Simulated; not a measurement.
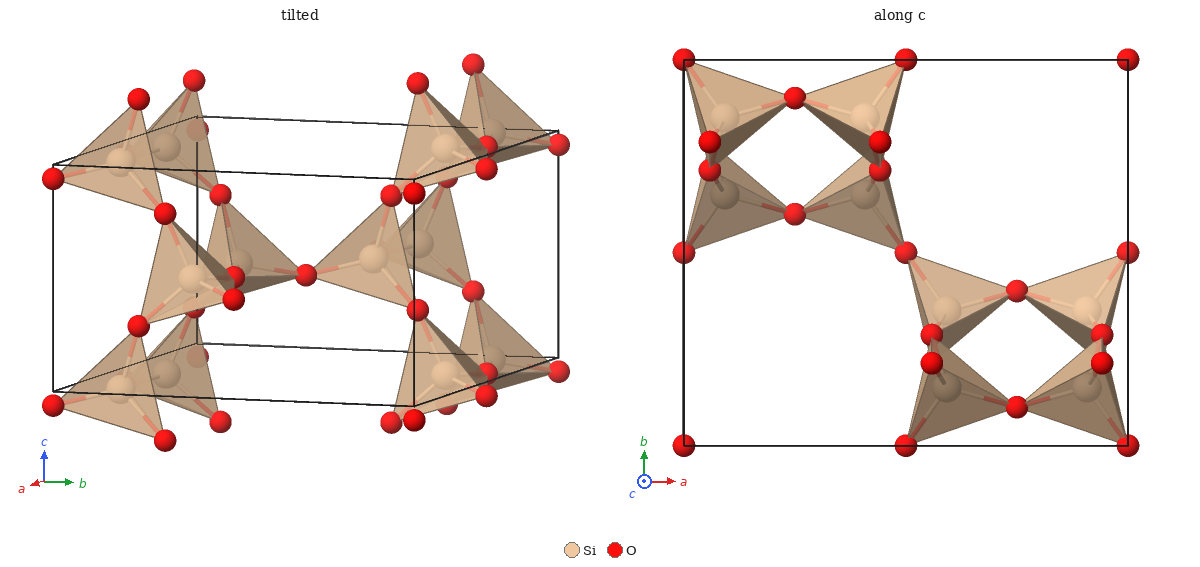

View slightly off an axis and along the c axis, drawn as a polyhedral model. The edges of the conventional unit cell are marked. Some atoms of the next cells are drawn as well. Cell: a = 9.869 Å, b = 8.579 Å, c = 5.126 Å, α = 90.00°, β = 90.00°, γ = 90.00°.

Give a description of the structure.

- Chemical formula SiO₂.
- The structure has Ima2 (No. 46) symmetry and a body-centred orthorhombic lattice.
- Content of the cell: 8 Si, 16 O (Z = 8).
- The polyhedra are SiO4 tetrahedra; they share corners.
- The coordination shell of Si holds four O in a tetrahedral arrangement at about 1.6 Å. O is coordinated by two Si in a bent arrangement at about 1.6 Å.
- The bonds build a three-dimensional framework.

The initial geometry was a structure listed in the Materials Project. The geometry is the end of a relaxation with DFT, PBEsol, plane waves, PAW.

Cost: the PBEsol relaxation behind this (12 atoms in its input) took 44 s of wall time on one NVIDIA H100 GPU, with 2 threads of AMD EPYC 7R13 (Zen 3). The host was shared, and the program was a development build.
